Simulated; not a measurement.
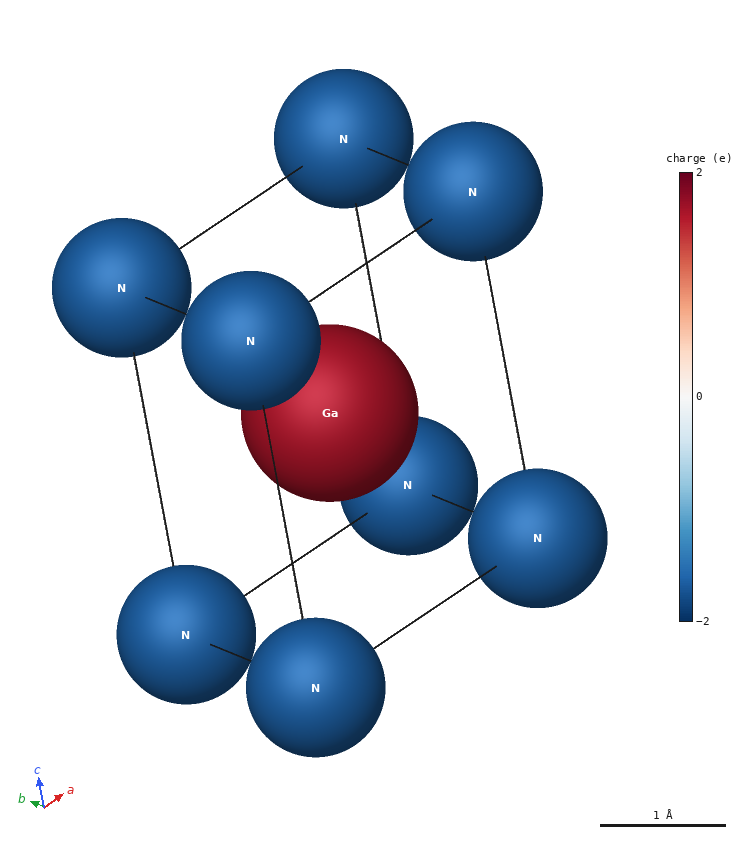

Spheres-only representation of a periodic structure, projected slightly off an axis. One simulation cell is outlined, and atoms on its boundary appear in each equivalent place. The atoms of this GaN cell are coloured by their Bader charge.

Setup: DFT PBE, scalar-relativistic, plane waves, PAW; 420 eV cutoff, a 14×14×14 sampling of the Brillouin zone, Gaussian smearing of 0.02 eV, no spin polarisation.

Q: What do the colours say about charge transfer?

A: Most positive: Ga; most negative: N. Charges: about Ga +1.6 e; N -1.6 e.

Source of the structure: a structure as deposited in the Crystallography Open Database. Earlier steps of the study may have refined or changed the cell and positions. A calculation with the program used it as input.

Timing: the PBE single point behind this (2 atoms in its input) took 27 s of wall time on one thread of Intel Xeon Platinum 8259CL (Skylake/Cascade Lake), with a peak memory of 0.35 GiB. The host was shared with other jobs. The program was a development build.
